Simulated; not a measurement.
System: zincblende BeS, space group F-43m, 2 atoms in the primitive cell, relaxed with r2SCAN; cubic a = 4.869 Å. Starting point: PBE, norm-conserving set, no spin polarisation, no spin-orbit coupling, 4×4×4 k mesh, 1800 eV cutoff, fixed occupations. Many-body step: G0W0 with empty bands 108, screening cutoff 140 eV and frequency treatment contour deformation.

In PBE the smallest gap over these k points is 3.13 eV, with direct gaps of 5.65 eV at Γ, 5.73 eV at X and 6.44 eV at L.

> What does G0W0 give?

Over the k points that were corrected, the smallest gap goes from 3.13 eV in PBE (Γ to X) to 4.38 eV in G0W0 (Γ to X), a change of +1.25 eV (+40 %). Counted from the valence top, the lowest empty level moves by +1.64 eV at Γ, +1.25 eV at X and +1.46 eV at L; over the 5 points that were corrected the shifts run from +1.25 to +1.64 eV: a spread of 0.39 eV on a mean of 1.45 eV, so one scissor shift describes this level only roughly. The top filled level also moves against the valence top, by −0.17 eV at X. Down to 2.6 eV under the top, the filled levels drop by about 0.07 eV more for each eV of depth, so the valence band is stretched by about 7 %.

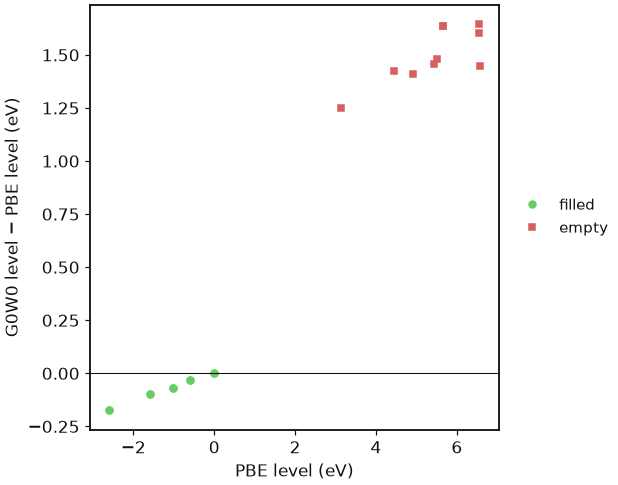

Change of each level from PBE to G0W0 against its PBE energy, both sets counted from their own valence top.

| k point | PBE direct gap (eV) | G0W0 direct gap (eV) |
| --- | --- | --- |
| Γ | 5.65 | 7.29 |
| X | 5.73 | 7.16 |
| L | 6.44 | 7.97 |

The k mesh is coarse (spacing up to 0.56 Å⁻¹), so the values aren't converged. Bands, cutoffs and mesh are finite, so these values aren't at the basis limit.

Time and hardware: the run behind this (2 atoms in its input) took 8.7 s on 2 threads of Intel Xeon 6975P-C (Granite Rapids), with a peak memory of 0.56 GiB. The command was `dft run input.yaml --threads 2 --pin off --max-ram 3686MiB --backend cpu --events-out ev --progress --plain --runs-dir out`. The host was shared with other jobs. The program was a development build.
